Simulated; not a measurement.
## Electronic structure of MnGe in real space

```xyz
8
Lattice="4.4844 0.0000 0.0000 0.0000 4.4844 0.0000 0.0000 0.0000 4.4844" Properties=species:S:1:pos:R:3 pbc="T T T"
Mn    2.8638    0.6216    1.6206
Mn    0.6216    1.6206    2.8638
Mn    1.6206    2.8638    0.6216
Mn    3.8629    3.8629    3.8629
Ge    1.5430    3.7852    2.9414
Ge    3.7852    2.9414    1.5430
Ge    2.9414    1.5430    3.7852
Ge    0.6992    0.6992    0.6992
```

Space group P2₁3; a structure from a database of computed crystals, not necessarily the ambient phase; changed on purpose from its base cell (volume × 0.88, shape and atoms relaxed); computed pressure about 24 GPa in this cell; spin-polarised.

The calculation used DFT PBEsol, scalar-relativistic, plane waves, PAW.

In a PAW calculation such maps are meaningful between the atoms, not at the nuclei.

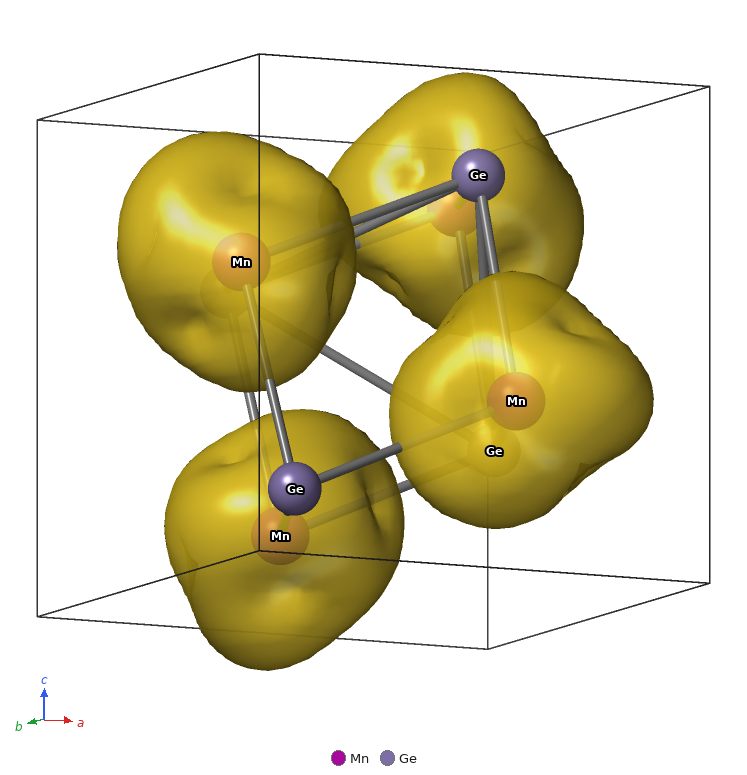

Figure 1. Isosurface of the spin density (up minus down) at +0.02 e/Å³ (yellow), seen at an oblique angle. Sticks mark near contacts.

Question: Describe the spin distribution.

Answer: The spin density sits on Mn: +0.9 μB (×4) in one cell of 8 atoms: parallel moments (a ferromagnetic arrangement) in this solution. The cell of the calculation (8 atoms) carries 3.8 μB of net spin moment.

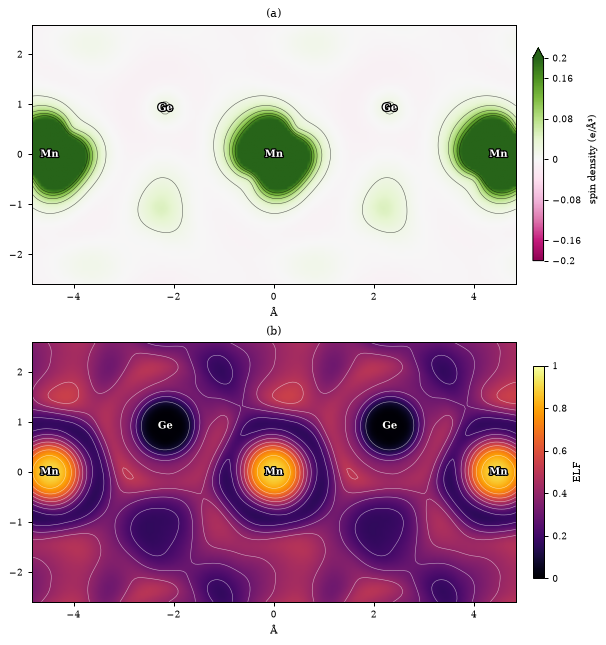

Figure 2. (a) magnetisation density (up minus down); (b) ELF on the (010) plane of the conventional cell.

Question: Describe what can be read from this map.

Answer: Atoms in the plane: Mn and Ge.
Atoms just off the plane (Ge, 0.9 Å away) can leave unmarked features too.
Mn–Ge (2.35 Å): the ELF is about 0.35 at the midpoint.
Mn–Ge (2.50 Å): the ELF is about 0.40 at the midpoint.
The features right at Mn lie inside the PAW spheres, where the map follows smoothed inner orbitals and isn't to be read closely.

Question: Does the calculation make it a metal, or give it a gap?

Answer: It has no gap at the Fermi level at this level of theory.

Timing: the PBEsol relaxation behind this (8 atoms in its input) took 2.7 min on 2 threads of Arm Neoverse V1, with a peak memory of 0.71 GiB. Launch command: `dft run input.yaml --threads 2 --pin off --max-ram 5120MiB --backend cpu --events-out ev --progress --plain --runs-dir out`. The host was shared with other jobs. The program was a development build.
